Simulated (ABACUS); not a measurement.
```xyz
8
Lattice="5.8610 0.0000 0.0000 0.0000 0.0000 -5.8610 0.0000 5.8610 0.0000" Properties=species:S:1:pos:R:3 pbc="T T T"
In    2.9305    0.0000   -2.9305
In    0.0000    2.9305   -2.9305
In    0.0000    0.0000    0.0000
In    2.9305    2.9305    0.0000
P     4.3957    1.4652   -4.3957
P     1.4652    4.3957   -4.3957
P     1.4652    1.4652   -1.4652
P     4.3957    4.3957   -1.4652
```

Space group F-43m.

Method: Kohn-Sham DFT of a periodic cell, r2SCAN, SG15 ONCV 1.2 PBE (ABACUS).

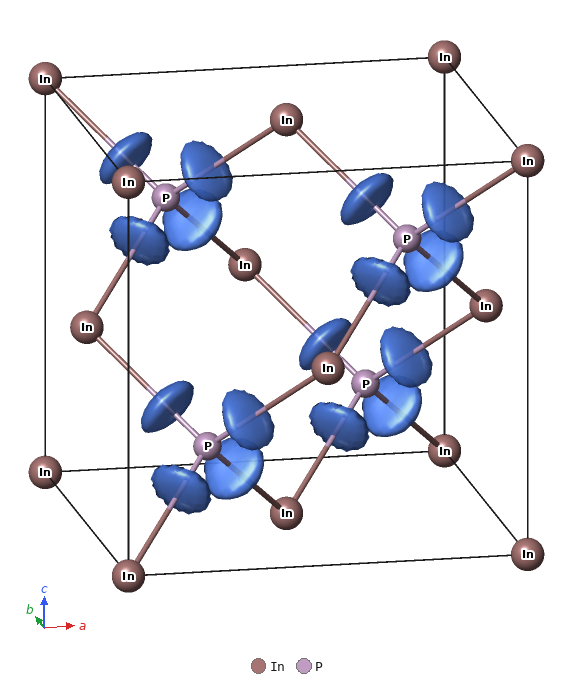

InP. Isosurface of the ELF at 0.85 (blue), seen slightly off an axis. Only the valence region is drawn (cores and ρ < 0.01 e/Å³ removed). Sticks mark near contacts.

Identify the bonds, lone pairs and shells in this picture.

Answer. The surface consists of 16 lobes of the valence shell of P pointing towards In (polar bonds), counted in one cell of 8 atoms. Any copies at cell faces, edges or corners count once.

Values along some short contacts:
In–P (2.54 Å): the ELF peaks at about 0.90 in the valence shell of P, 0.9 Å from its nucleus, and is about 0.55 at the midpoint.

Time and hardware: the r2SCAN band structure behind this (2 atoms in its input) needed 37 s on 4 MPI ranks of Intel Xeon Platinum 8259CL (Skylake/Cascade Lake). The command was `OMP_NUM_THREADS=1 mpirun -np 4 abacus > log`. The host was shared with other jobs, which can slow a run.
